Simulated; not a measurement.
**Nudged elastic band of InSi8C8**

The run: nudged elastic band of InSi8C8 (defect cell, 17 atoms in the cell). Method and program: DFT PBE-D3(BJ), scalar-relativistic, plane waves, PAW, PAW set soft_1.

The structure derives from an entry of the Crystallography Open Database. One setting was made poor on purpose. It belongs to a series of runs on one base structure; here: an input spoilt on purpose.

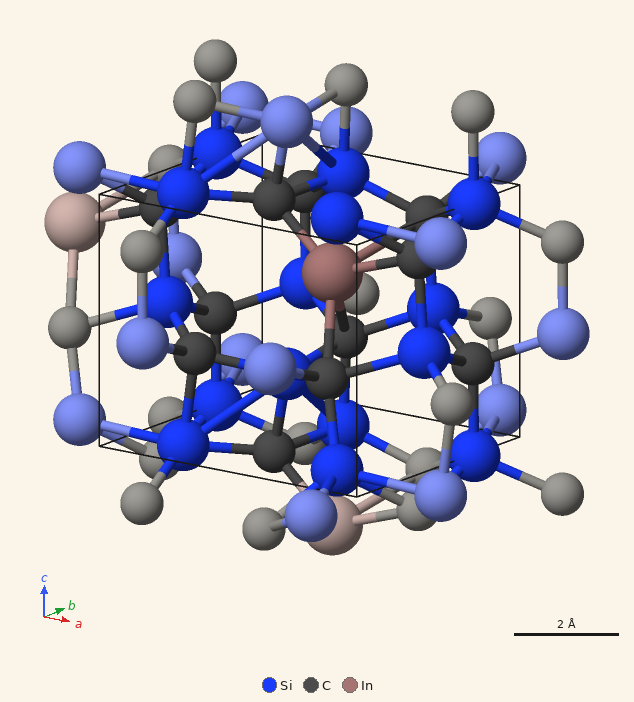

*The input geometry (ball-and-stick view of the cell of the calculation, seen at an oblique angle; neighbours outside the cell are drawn fainter).*

### Input file
```yaml
crystal:
  lattice:
    - [-3.076, -5.327788, 0.0]
    - [4.614, -2.663894, 0.0]
    - [0.0, 0.0, 5.048]
  atoms:
    - { symbol: Si, position: [0.48682896, 0.72796291, 0.00767818] }
    - { symbol: Si, position: [0.50527827, 0.35161181, 0.30511227] }
    - { symbol: C, position: [0.51619466, 0.70023659, 0.37104495] }
    - { symbol: C, position: [0.42727778, 0.39643725, 0.97148881] }
    - { symbol: Si, position: [0.22141383, 0.16556188, 0.01102002] }
    - { symbol: Si, position: [0.26683535, 0.84542052, 0.49993586] }
    - { symbol: C, position: [0.26527465, 0.16733489, 0.38207924] }
    - { symbol: C, position: [0.25298957, 0.86213696, 0.85672327] }
    - { symbol: Si, position: [0.02030647, 0.68784796, 0.00391917] }
    - { symbol: Si, position: [0.03879453, 0.35170196, 0.49727964] }
    - { symbol: C, position: [0.023368, 0.67550151, 0.37257018] }
    - { symbol: C, position: [0.00849146, 0.36292236, 0.86533313] }
    - { symbol: Si, position: [0.86571627, 0.09136149, 0.0574634] }
    - { symbol: Si, position: [0.7700099, 0.83327669, 0.50182003] }
    - { symbol: C, position: [0.77419398, 0.17533109, 0.38280897] }
    - { symbol: C, position: [0.75280377, 0.82115369, 0.86580266] }
    - { symbol: In, position: [0.67605824, 0.36232144, 0.73807883] }
magnetization:
  spin_polarized: true
basis:
  ecutwfc: 420.0
kpoints:
  mp_grid: { grid: [2, 2, 2] }
hamiltonian:
  xc: pbe
  dispersion: d3bj
  pseudopotentials: { kind: paw, paw: { folder: soft_1 } }
scf:
  occupations: { method: gaussian, width: 0.05 }
  lower_state_search: "off"
  max_iter: 65
neb:
  images: 7
  f_tol: 0.03
  initial_path: linear
  max_iterations: 8
  final_atoms:
    - { symbol: Si, position: [0.47999758, 0.60879054, 0.03230828] }
    - { symbol: Si, position: [0.49101105, 0.29886523, 0.48630675] }
    - { symbol: C, position: [0.49870949, 0.61943909, 0.37982007] }
    - { symbol: C, position: [0.48791479, 0.30185683, 0.87252293] }
    - { symbol: Si, position: [0.21158147, 0.17841745, 0.0155321] }
    - { symbol: Si, position: [0.46912596, 0.96340936, 0.7714331] }
    - { symbol: C, position: [0.22721914, 0.19572445, 0.36364549] }
    - { symbol: C, position: [0.23358393, 0.81425177, 0.92554147] }
    - { symbol: Si, position: [-0.02416781, 0.64285251, -0.00813588] }
    - { symbol: Si, position: [-0.02676894, 0.3129445, 0.48635301] }
    - { symbol: C, position: [-0.066119, 0.6161835, 0.34327975] }
    - { symbol: C, position: [-0.01954567, 0.32233791, 0.850756] }
    - { symbol: Si, position: [0.75756984, 0.15508557, 0.00649476] }
    - { symbol: Si, position: [0.72456624, 0.8076519, 0.47764729] }
    - { symbol: C, position: [0.74061087, 0.13303165, 0.36189536] }
    - { symbol: C, position: [0.73273071, 0.81448817, 0.86565065] }
    - { symbol: In, position: [1.20135012, 0.80497168, 0.46281707] }
  order_check: false
  spring: -5.0
```

Command:
```bash
dft run input.yaml --threads 1 --pin off --max-ram 3072MiB --backend cpu --events-out ev --progress --plain --runs-dir out
```

### Log
```
Error: invalid value for `neb.spring`: must be finite and > 0; got -5 eV/Å²
```

### Outcome

```tsv
quantity	value
outcome	refused by the program
hardware	1 thread of Arm Neoverse V2, 24 GiB of memory available, shared host
```

The program refused the input: “invalid value for `neb.spring`: must be finite and > 0; got -5 eV/Å²” A deliberately poor setting: bad input.

The PBE-D3(BJ) path search behind this (17 atoms in its input) lasted 0.02 s of wall time on one thread of Arm Neoverse V2. The machine was shared, so the time is rough. The program was a development build.
